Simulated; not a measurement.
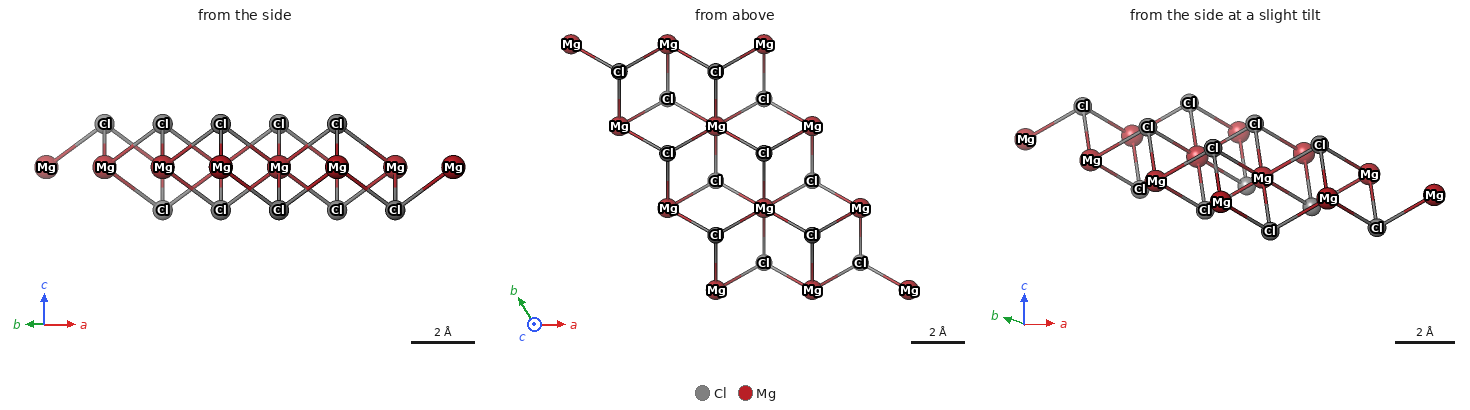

A ball-and-stick picture of a periodic sheet, seen from the side, from above and from the side at a slight tilt. The surface normal points up in side views; the vacuum is left out. 2×3 cells are drawn in the plane, with atoms at the edges repeated.

The cell holds 1 Mg, 2 Cl.

### How is each face terminated?

The top face ends in Cl, the bottom face in Cl. The two faces are alike.

### What height do the atoms span?

About 2.7 Å from the lowest to the highest atom.

### Write the layer sequence, upper face first.

Three planes: Cl / Mg / Cl.

### What does the bonding look like?

Cl is coordinated by three Mg in a trigonal pyramidal arrangement at about 2.5 Å. The coordination shell of Mg holds six Cl in an octahedral arrangement at about 2.5 Å. The contacts within bonding distance build MgCl2 layers parallel to the surface.

Origin of the cell: a structure based on an entry of the Crystallography Open Database, from which a slab or single sheet was cut. The cell was then strained or its atoms displaced on purpose. The atoms were relaxed in a fixed cell with DFT PBE+D3(BJ), scalar-relativistic, plane waves, PAW.

The PBE+D3(BJ) relaxation behind this (3 atoms in its input) took 31 s of wall time on one thread (processor not recorded). The program was a development build.
